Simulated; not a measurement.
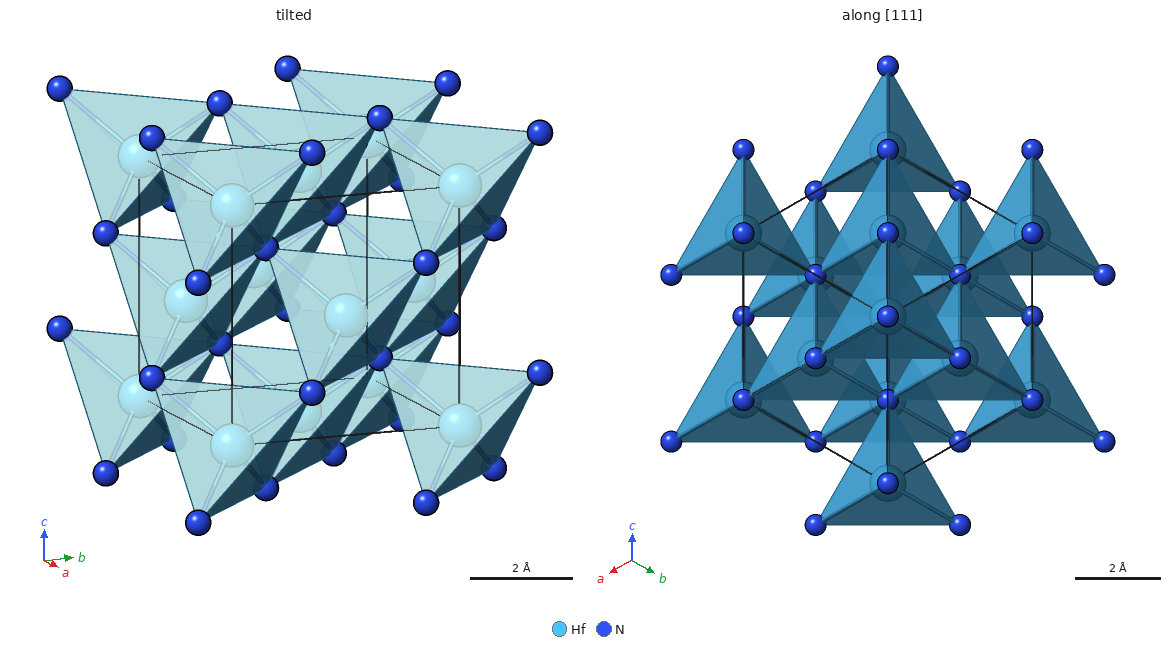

An orthographic polyhedral view of the structure, slightly off an axis and along [111]. Thin lines show the conventional unit cell, with boundary atoms drawn in all their periodic places. A few atoms beyond the faces are included.

Chemical formula HfN. The atoms follow space group F-43m (No. 216); the Bravais lattice is face-centred cubic. It belongs to the family called zinc blende (sphalerite type). It has 8 atoms to the cell (4 Hf, 4 N). The polyhedra are HfN4 tetrahedra; they share corners. Each Hf has four N in a tetrahedral arrangement at about 2.1 Å. Each N atom is coordinated by four Hf in a tetrahedral arrangement at about 2.1 Å. Some metal-metal contacts may not be counted. The bonds build a three-dimensional framework.

The initial geometry was a structure listed in the Materials Project. The structure drawn was relaxed with DFT LDA, scalar-relativistic, plane waves, PAW.

A run of the LDA cell relaxation behind this (2 atoms in its input) took 2.2 min of wall time on one thread of Intel Xeon at 2.5 GHz (Skylake/Cascade Lake), with a peak memory of 0.42 GiB. The host was shared, and the program was a development build.
